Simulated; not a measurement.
# Nb: energies, forces and stress near the listed structure

How do energy, forces, pressure and gap of Nb change under further strains and shifts, swapped elements, distortions that keep the symmetry? Each case is one self-consistent run.

Method: DFT PBE, scalar-relativistic, plane waves, PAW.

1 further run of the same task is left out (set aside as unsound or not needed).

## 1. The system as given

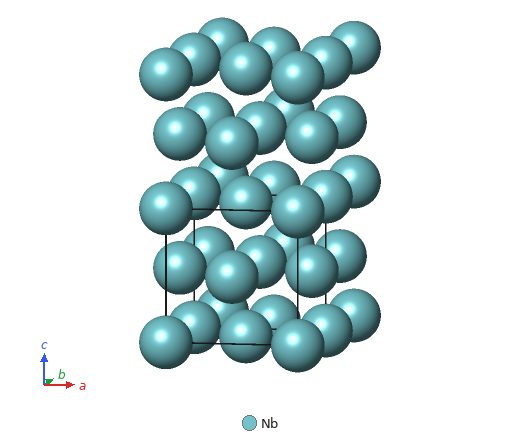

Start, viewed slightly off an axis; niobium teal. 1×2×2 cells are drawn. Atoms on the faces are drawn again on the opposite ones. The cell drawn here is the conventional one.

Coordinates:

```cif
data_structure
_symmetry_space_group_name_H-M 'P 1'
_symmetry_Int_Tables_number 1
_cell_length_a 2.9911
_cell_length_b 2.9911
_cell_length_c 2.9911
_cell_angle_alpha 60.000
_cell_angle_beta 60.000
_cell_angle_gamma 60.000
_cell_volume 18.92
loop_
_atom_site_label
_atom_site_type_symbol
_atom_site_fract_x
_atom_site_fract_y
_atom_site_fract_z
_atom_site_occupancy
Nb1 Nb 0.00000 0.00000 0.00000 1
```

The structure comes from the Crystallography Open Database.

## 2. Substitution of an element, cell strained: Nb → Ta, first probe

The change: Ta takes all sites of Nb, and lengths are scaled by 1.022 as a first guess of the size; strain xx, yy, zz, yz, xz, xy = +4.3, +4.3, +4.3, +0.0, +0.0, +0.0 %.

input.yaml

```yaml
crystal:
  lattice:
    - [0.0, 2.2546707827, 2.2546707827]
    - [2.2546707827, 0.0, 2.2546707827]
    - [2.2546707827, 2.2546707827, 0.0]
  atoms:
    - { symbol: Ta, position: [0.0, 0.0, 0.0] }
basis:
  ecutwfc: 420
kpoints:
  mp_grid: { grid: [8, 8, 8] }
hamiltonian:
  xc: pbe
scf:
  occupations: { method: gaussian, width: 0.1 }
output:
  forces: true
  stress: true
  eigenvalues: true
```

The run is started by

```
dft run input.yaml --threads 1 --pin off --max-ram 1331MiB --backend cpu --events-out ev --progress --plain --runs-dir out
```

The program printed, cut to the lines that bear on the results:

```text
Warning: RAYON_NUM_THREADS=1 ignored (pool sized by the plan → 1); use --threads N
[...]
Pseudopotentials: kind: paw
Pseudopotential: Ta, paw, valence charge 13, recommended cutoff 420 eV (normal), Ta.paw
Functional definition: PBE
[...]
Crystal: 1 atoms, lattice volume = 22.923 Å³
Basis set: ecut = 420 eV, 459 PW (Γ), exchange–correlation on 48×48×48 points (8 copies of the dense FFT grid, shifted against one another)
Bands: 11, of which v1, the nominal top of the filled ones, is band 7 counted from 1 (6 counted from 0)
Symmetry: 48 space group operations
Space group: Fm-3m (ITA 225), of the structure as read, at distance tolerance 2.8e-5 Å
k-points: 29 of 512
[...]
SCF iter   1: F=—  HF=-9931.633999 eV  |F-HF|=—  |Δ(HF+E_count)|=         —  Δρ=3.64e-3  dr2=2.80e-3  ethr=1.77e-3  ⟨swp⟩=5.1  Hψ=1766  notcnv=0
[...]
SCF iter   6: F=-9931.633566 eV  HF=-9931.633566 eV  |F-HF|=1.16e-9  |Δ(HF+E_count)|=   2.13e-8  Δρ=4.97e-6  dr2=2.62e-9  ethr=5.95e-10  ⟨swp⟩=3.3  Hψ=1131  notcnv=0
[...]
SCF converged after 6 iterations
Free energy (F): -9931.633566 eV
[...]
E sigma→0 (E₀):  -9931.629255 eV
Entropy (-TS):   -0.008624 eV (-8.624 meV/atom)
Fermi energy:    14.390578 eV
[...]
--- Forces (eV/Å), atoms counted from 1 ---
  atom   1  Ta    -0.00000000    -0.00000000     0.00000000
[...]
--- Stress (GPa, compression-positive) ---
      -25.556016       0.000000      -0.000000
       -0.000000     -25.556016      -0.000000
       -0.000000      -0.000000     -25.556016
  P = ⅓ Tr σ = -25.5560 GPa (-255.560 kbar)
--- Band table (eV; the first three rows and the last of 29) ---
  k-point 0: bands = ["-53.7899", "-19.9371", "-19.9371", "-19.9371", "7.0966", "14.7973", "14.7973", "14.7973", "17.0618", "17.0618", "25.9937"]
[...]
```

It took 1.7 s on 1 thread of an x86-64 CPU, shared host; peak memory 0.29 GiB.

## 3. One element swapped, cell strained: Nb → Ta

Edit input.yaml of step 2 so:

```diff
@@ -10,3 +10,3 @@
 kpoints:
-  mp_grid: { grid: [8, 8, 8] }
+  mp_grid: { grid: [16, 16, 16] }
 hamiltonian:
```

The run is started by

```
dft run input.yaml --threads 1 --pin off --max-ram 1331MiB --backend cpu --events-out ev --progress --plain --runs-dir out
```

The program printed, cut to the lines that bear on the results:

```text
Warning: RAYON_NUM_THREADS=1 ignored (pool sized by the plan → 1); use --threads N
[...]
[... 3 set-up lines as earlier in the session ...]
[...]
Crystal: 1 atoms, lattice volume = 22.923 Å³
Basis set: ecut = 420 eV, 459 PW (Γ), exchange–correlation on 48×48×48 points (8 copies of the dense FFT grid, shifted against one another)
Bands: 11, of which v1, the nominal top of the filled ones, is band 7 counted from 1 (6 counted from 0)
[... 2 set-up lines as earlier in the session ...]
k-points: 145 of 4096
[...]
SCF iter   1: F=—  HF=-9931.629368 eV  |F-HF|=—  |Δ(HF+E_count)|=         —  Δρ=3.35e-3  dr2=2.40e-3  ethr=1.77e-3  ⟨swp⟩=5.2  Hψ=8865  notcnv=0
[...]
SCF iter   6: F=-9931.629118 eV  HF=-9931.629118 eV  |F-HF|=1.24e-9  |Δ(HF+E_count)|=   2.31e-8  Δρ=5.09e-6  dr2=2.76e-9  ethr=6.36e-10  ⟨swp⟩=3.5  Hψ=5699  notcnv=0
[...]
SCF converged after 6 iterations
Free energy (F): -9931.629118 eV
[...]
E sigma→0 (E₀):  -9931.625906 eV
Entropy (-TS):   -0.006424 eV (-6.424 meV/atom)
Fermi energy:    14.353909 eV
[...]
--- Forces (eV/Å), atoms counted from 1 ---
  atom   1  Ta    -0.00000000    -0.00000000    -0.00000000
[...]
--- Stress (GPa, compression-positive) ---
      -25.818758       0.000000       0.000000
       -0.000000     -25.818758       0.000000
        0.000000       0.000000     -25.818758
  P = ⅓ Tr σ = -25.8188 GPa (-258.188 kbar)
--- Band table (eV; the first three rows and the last of 145) ---
  k-point 0: bands = ["-53.7813", "-19.9296", "-19.9296", "-19.9296", "7.0965", "14.7996", "14.7996", "14.7996", "17.0665", "17.0665", "25.9898"]
[...]
```

It took 4.7 s on 1 thread of an x86-64 CPU, shared host; peak memory 0.33 GiB.

## 4. A distortion that keeps the symmetry

What differs from the listed cell: strain xx, yy, zz, yz, xz, xy = -1.5, -1.5, -1.5, +0.0, +0.0, +0.0 %.

input.yaml

```yaml
crystal:
  lattice:
    - [0.0, 2.0840364, 2.0840364]
    - [2.0840364, 0.0, 2.0840364]
    - [2.0840364, 2.0840364, 0.0]
  atoms:
    - { symbol: Nb, position: [0.0, 0.0, 0.0] }
basis:
  ecutwfc: 420
kpoints:
  mp_grid: { grid: [18, 18, 18] }
hamiltonian:
  xc: pbe
scf:
  occupations: { method: gaussian, width: 0.1 }
output:
  forces: true
  stress: true
  eigenvalues: true
```

The run is started by

```
dft run input.yaml --threads 1 --pin off --max-ram 1331MiB --backend cpu --events-out ev --progress --plain --runs-dir out
```

The program printed, cut to the lines that bear on the results:

```text
Warning: RAYON_NUM_THREADS=1 ignored (pool sized by the plan → 1); use --threads N
[...]
[... 1 set-up line as earlier in the session ...]
Pseudopotential: Nb, paw, valence charge 13, recommended cutoff 420 eV (normal), Nb.paw
[... 1 set-up line as earlier in the session ...]
[...]
Crystal: 1 atoms, lattice volume = 18.103 Å³
Basis set: ecut = 420 eV, 339 PW (Γ), exchange–correlation on 40×40×40 points (8 copies of the dense FFT grid, shifted against one another)
Bands: 11, of which v1, the nominal top of the filled ones, is band 7 counted from 1 (6 counted from 0)
[... 1 set-up line as earlier in the session ...]
Space group: Fm-3m (ITA 225), of the structure as read, at distance tolerance 2.6e-5 Å
k-points: 195 of 5832
[...]
SCF iter   1: F=—  HF=-4551.951201 eV  |F-HF|=—  |Δ(HF+E_count)|=         —  Δρ=2.96e-3  dr2=4.91e-4  ethr=1.77e-3  ⟨swp⟩=4.9  Hψ=12504  notcnv=0
[...]
SCF iter   6: F=-4551.951498 eV  HF=-4551.951498 eV  |F-HF|=1.57e-10  |Δ(HF+E_count)|=   3.90e-9  Δρ=1.80e-6  dr2=2.40e-10  ethr=4.39e-11  ⟨swp⟩=2.2  Hψ=6924  notcnv=0
[...]
SCF converged after 6 iterations
Free energy (F): -4551.951498 eV
[...]
E sigma→0 (E₀):  -4551.948201 eV
Entropy (-TS):   -0.006594 eV (-6.594 meV/atom)
Fermi energy:    18.053712 eV
[...]
--- Forces (eV/Å), atoms counted from 1 ---
  atom   1  Nb    -0.00000000     0.00000000     0.00000000
[...]
--- Stress (GPa, compression-positive) ---
        6.279135       0.000000       0.000000
        0.000000       6.279135       0.000000
        0.000000      -0.000000       6.279135
  P = ⅓ Tr σ = 6.2791 GPa (62.791 kbar)
--- Band table (eV; the first three rows and the last of 195) ---
  k-point 0: bands = ["-36.6785", "-12.0115", "-12.0115", "-12.0115", "11.7724", "18.1192", "18.1192", "18.1192", "20.8481", "20.8481", "29.8372"]
[...]
```

It took 5.5 s on 1 thread of an x86-64 CPU, shared host; peak memory 0.33 GiB.

## 5. A change within the space group

The change: strain xx, yy, zz, yz, xz, xy = -1.1, -1.1, -1.1, +0.0, +0.0, +0.0 %.

Edit input.yaml of step 4 so:

```diff
@@ -2,5 +2,5 @@
   lattice:
-    - [0.0, 2.0840364, 2.0840364]
-    - [2.0840364, 0.0, 2.0840364]
-    - [2.0840364, 2.0840364, 0.0]
+    - [0.0, 2.09112165, 2.09112165]
+    - [2.09112165, 0.0, 2.09112165]
+    - [2.09112165, 2.09112165, 0.0]
   atoms:
```

The run is started by

```
dft run input.yaml --threads 1 --pin off --max-ram 1331MiB --backend cpu --events-out ev --progress --plain --runs-dir out
```

The program printed, cut to the lines that bear on the results:

```text
Warning: RAYON_NUM_THREADS=1 ignored (pool sized by the plan → 1); use --threads N
[...]
[... 3 set-up lines as earlier in the session ...]
[...]
Crystal: 1 atoms, lattice volume = 18.288 Å³
Basis set: ecut = 420 eV, 339 PW (Γ), exchange–correlation on 40×40×40 points (8 copies of the dense FFT grid, shifted against one another)
Bands: 11, of which v1, the nominal top of the filled ones, is band 7 counted from 1 (6 counted from 0)
[... 2 set-up lines as earlier in the session ...]
k-points: 195 of 5832
[...]
SCF iter   1: F=—  HF=-4551.957369 eV  |F-HF|=—  |Δ(HF+E_count)|=         —  Δρ=2.83e-3  dr2=4.58e-4  ethr=1.77e-3  ⟨swp⟩=4.9  Hψ=12488  notcnv=0
[...]
SCF iter   6: F=-4551.957670 eV  HF=-4551.957670 eV  |F-HF|=1.91e-11  |Δ(HF+E_count)|=   2.51e-9  Δρ=8.13e-7  dr2=4.42e-11  ethr=8.50e-11  ⟨swp⟩=2.3  Hψ=7250  notcnv=0
[...]
SCF converged after 6 iterations
Free energy (F): -4551.957670 eV
[...]
E sigma→0 (E₀):  -4551.954368 eV
Entropy (-TS):   -0.006604 eV (-6.604 meV/atom)
Fermi energy:    17.841018 eV
[...]
--- Forces (eV/Å), atoms counted from 1 ---
  atom   1  Nb     0.00000000     0.00000000     0.00000000
[...]
--- Stress (GPa, compression-positive) ---
        4.413800       0.000000      -0.000000
        0.000000       4.413800       0.000000
        0.000000      -0.000000       4.413800
  P = ⅓ Tr σ = 4.4138 GPa (44.138 kbar)
--- Band table (eV; the first three rows and the last of 195) ---
  k-point 0: bands = ["-36.9018", "-12.2555", "-12.2555", "-12.2555", "11.5824", "17.9142", "17.9142", "17.9142", "20.6048", "20.6048", "29.6155"]
[...]
```

Run time: 5.1 s. Hardware: 1 thread of an x86-64 CPU, shared host; peak memory 0.33 GiB.

## 6. One element swapped, cell strained: Nb → Ru, first probe

The change: Ru takes all sites of Nb, and lengths are scaled by 0.934 as a first guess of the size; strain xx, yy, zz, yz, xz, xy = -0.8, -0.8, -0.8, +0.0, +0.0, +0.0 %.

input.yaml

```yaml
crystal:
  lattice:
    - [0.0, 1.9600915709, 1.9600915709]
    - [1.9600915709, 0.0, 1.9600915709]
    - [1.9600915709, 1.9600915709, 0.0]
  atoms:
    - { symbol: Ru, position: [0.0, 0.0, 0.0] }
basis:
  ecutwfc: 420
kpoints:
  mp_grid: { grid: [8, 8, 8] }
hamiltonian:
  xc: pbe
scf:
  occupations: { method: gaussian, width: 0.1 }
output:
  forces: true
  stress: true
  eigenvalues: true
```

The run is started by

```
dft run input.yaml --threads 1 --pin off --max-ram 1331MiB --backend cpu --events-out ev --progress --plain --runs-dir out
```

The program printed, cut to the lines that bear on the results:

```text
Warning: RAYON_NUM_THREADS=1 ignored (pool sized by the plan → 1); use --threads N
[...]
[... 1 set-up line as earlier in the session ...]
Pseudopotential: Ru, paw, valence charge 16, recommended cutoff 420 eV (normal), Ru.paw
[... 1 set-up line as earlier in the session ...]
[...]
Crystal: 1 atoms, lattice volume = 15.061 Å³
Basis set: ecut = 420 eV, 283 PW (Γ), exchange–correlation on 40×40×40 points (8 copies of the dense FFT grid, shifted against one another)
Bands: 12, of which v1, the nominal top of the filled ones, is band 8 counted from 1 (7 counted from 0)
[... 1 set-up line as earlier in the session ...]
Space group: Fm-3m (ITA 225), of the structure as read, at distance tolerance 2.5e-5 Å
k-points: 29 of 512
[...]
SCF iter   1: F=—  HF=-5878.520760 eV  |F-HF|=—  |Δ(HF+E_count)|=         —  Δρ=7.81e-3  dr2=2.27e-3  ethr=1.77e-3  ⟨swp⟩=5.0  Hψ=1935  notcnv=0
[...]
SCF iter   6: F=-5878.520559 eV  HF=-5878.520559 eV  |F-HF|=6.19e-9  |Δ(HF+E_count)|=   1.89e-8  Δρ=8.48e-6  dr2=9.70e-9  ethr=6.25e-10  ⟨swp⟩=4.6  Hψ=1155  notcnv=0
[...]
SCF converged after 6 iterations
Free energy (F): -5878.520559 eV
[...]
E sigma→0 (E₀):  -5878.518209 eV
Entropy (-TS):   -0.004699 eV (-4.699 meV/atom)
Fermi energy:    20.519254 eV
[...]
--- Forces (eV/Å), atoms counted from 1 ---
  atom   1  Ru    -0.00000000     0.00000000     0.00000000
[...]
--- Stress (GPa, compression-positive) ---
      -21.783928       0.000000       0.000000
       -0.000000     -21.783928      -0.000000
        0.000000       0.000000     -21.783928
  P = ⅓ Tr σ = -21.7839 GPa (-217.839 kbar)
--- Band table (eV; the first three rows and the last of 29) ---
  k-point 0: bands = ["-52.2242", "-21.7607", "-21.7607", "-21.7607", "13.3057", "18.3986", "18.3986", "18.3986", "20.4851", "20.4851", "35.5165", "40.5854"]
[...]
```

Run time: 1.4 s. Hardware: 1 thread of an x86-64 CPU, shared host; peak memory 0.28 GiB.

## 7. One element swapped, cell strained: Nb → Ru

Edit input.yaml of step 6 so:

```diff
@@ -10,3 +10,3 @@
 kpoints:
-  mp_grid: { grid: [8, 8, 8] }
+  mp_grid: { grid: [18, 18, 18] }
 hamiltonian:
```

The run is started by

```
dft run input.yaml --threads 1 --pin off --max-ram 1331MiB --backend cpu --events-out ev --progress --plain --runs-dir out
```

The program printed, cut to the lines that bear on the results:

```text
Warning: RAYON_NUM_THREADS=1 ignored (pool sized by the plan → 1); use --threads N
[...]
[... 3 set-up lines as earlier in the session ...]
[...]
Crystal: 1 atoms, lattice volume = 15.061 Å³
Basis set: ecut = 420 eV, 283 PW (Γ), exchange–correlation on 40×40×40 points (8 copies of the dense FFT grid, shifted against one another)
Bands: 12, of which v1, the nominal top of the filled ones, is band 8 counted from 1 (7 counted from 0)
[... 2 set-up lines as earlier in the session ...]
k-points: 195 of 5832
[...]
SCF iter   1: F=—  HF=-5878.491310 eV  |F-HF|=—  |Δ(HF+E_count)|=         —  Δρ=6.71e-3  dr2=1.56e-3  ethr=1.77e-3  ⟨swp⟩=5.0  Hψ=13142  notcnv=0
[...]
SCF iter   6: F=-5878.491176 eV  HF=-5878.491176 eV  |F-HF|=2.05e-8  |Δ(HF+E_count)|=   2.40e-8  Δρ=1.62e-5  dr2=3.30e-8  ethr=6.25e-10  ⟨swp⟩=4.5  Hψ=7735  notcnv=0
[...]
SCF converged after 6 iterations
Free energy (F): -5878.491176 eV
[...]
E sigma→0 (E₀):  -5878.488169 eV
Entropy (-TS):   -0.006014 eV (-6.014 meV/atom)
Fermi energy:    20.570188 eV
[...]
--- Forces (eV/Å), atoms counted from 1 ---
  atom   1  Ru    -0.00000000     0.00000000    -0.00000000
[...]
--- Stress (GPa, compression-positive) ---
      -21.200819       0.000000      -0.000000
        0.000000     -21.200819      -0.000000
        0.000000       0.000000     -21.200819
  P = ⅓ Tr σ = -21.2008 GPa (-212.008 kbar)
--- Band table (eV; the first three rows and the last of 195) ---
  k-point 0: bands = ["-52.2391", "-21.7746", "-21.7746", "-21.7746", "13.3050", "18.3905", "18.3905", "18.3905", "20.4755", "20.4755", "35.5150", "40.5846"]
[...]
```

Wall time 4.4 s (1 thread of an x86-64 CPU, shared host); peak memory 0.32 GiB.

## 8. A distortion that keeps the symmetry

The change: strain xx, yy, zz, yz, xz, xy = -3.2, -3.2, -3.2, +0.0, +0.0, +0.0 %.

input.yaml

```yaml
crystal:
  lattice:
    - [0.0, 2.0477853, 2.0477853]
    - [2.0477853, 0.0, 2.0477853]
    - [2.0477853, 2.0477853, 0.0]
  atoms:
    - { symbol: Nb, position: [0.0, 0.0, 0.0] }
basis:
  ecutwfc: 420
kpoints:
  mp_grid: { grid: [18, 18, 18] }
hamiltonian:
  xc: pbe
scf:
  occupations: { method: gaussian, width: 0.1 }
output:
  forces: true
  stress: true
  eigenvalues: true
```

The run is started by

```
dft run input.yaml --threads 1 --pin off --max-ram 1331MiB --backend cpu --events-out ev --progress --plain --runs-dir out
```

The program printed, cut to the lines that bear on the results:

```text
Warning: RAYON_NUM_THREADS=1 ignored (pool sized by the plan → 1); use --threads N
[...]
[... 3 set-up lines as earlier in the session ...]
[...]
Crystal: 1 atoms, lattice volume = 17.174 Å³
Basis set: ecut = 420 eV, 331 PW (Γ), exchange–correlation on 40×40×40 points (8 copies of the dense FFT grid, shifted against one another)
Bands: 11, of which v1, the nominal top of the filled ones, is band 7 counted from 1 (6 counted from 0)
[... 2 set-up lines as earlier in the session ...]
k-points: 195 of 5832
[...]
SCF iter   1: F=—  HF=-4551.884960 eV  |F-HF|=—  |Δ(HF+E_count)|=         —  Δρ=3.72e-3  dr2=6.94e-4  ethr=1.77e-3  ⟨swp⟩=5.0  Hψ=12535  notcnv=0
[...]
SCF iter   6: F=-4551.885215 eV  HF=-4551.885215 eV  |F-HF|=1.70e-10  |Δ(HF+E_count)|=  9.91e-11  Δρ=1.94e-6  dr2=2.60e-10  ethr=4.31e-11  ⟨swp⟩=2.2  Hψ=7129  notcnv=0
[...]
SCF converged after 6 iterations
Free energy (F): -4551.885215 eV
[...]
E sigma→0 (E₀):  -4551.881894 eV
Entropy (-TS):   -0.006641 eV (-6.641 meV/atom)
Fermi energy:    19.185358 eV
[...]
--- Forces (eV/Å), atoms counted from 1 ---
  atom   1  Nb     0.00000000    -0.00000000    -0.00000000
[...]
--- Stress (GPa, compression-positive) ---
       16.998310       0.000000       0.000000
        0.000000      16.998310      -0.000000
        0.000000      -0.000000      16.998310
  P = ⅓ Tr σ = 16.9983 GPa (169.983 kbar)
--- Band table (eV; the first three rows and the last of 195) ---
  k-point 0: bands = ["-35.5022", "-10.7162", "-10.7162", "-10.7162", "12.7969", "19.2045", "19.2045", "19.2045", "22.1389", "22.1389", "31.0082"]
[...]
```

Run time: 4.5 s. Hardware: 1 thread of an x86-64 CPU, shared host; peak memory 0.33 GiB.

## 9. Summary of results

```
step                                         case  energy (meV/atom)  pressure (GPa)  largest force (eV/Å)  gap on the mesh (eV)
   3  one element swapped, cell strained: Nb → Ta                n/a           -25.8                  0.00                  0.00
   4         a distortion that keeps the symmetry               +0.0             6.3                  0.00                  0.00
   5              a change within the space group               -6.2             4.4                  0.00                  0.00
   7  one element swapped, cell strained: Nb → Ru                n/a           -21.2                  0.00                  0.00
   8         a distortion that keeps the symmetry              +66.3            17.0                  0.00                  0.00
```

Energies are counted from step 4, with the smearing taken to zero. Other atoms or functionals have another zero of energy (n/a). A gap of 0.00 means none on the mesh at this level.

What this shows: The distorted cells of the listed formula and level show no gap on the mesh. Spin-orbit coupling is left out for Ta.
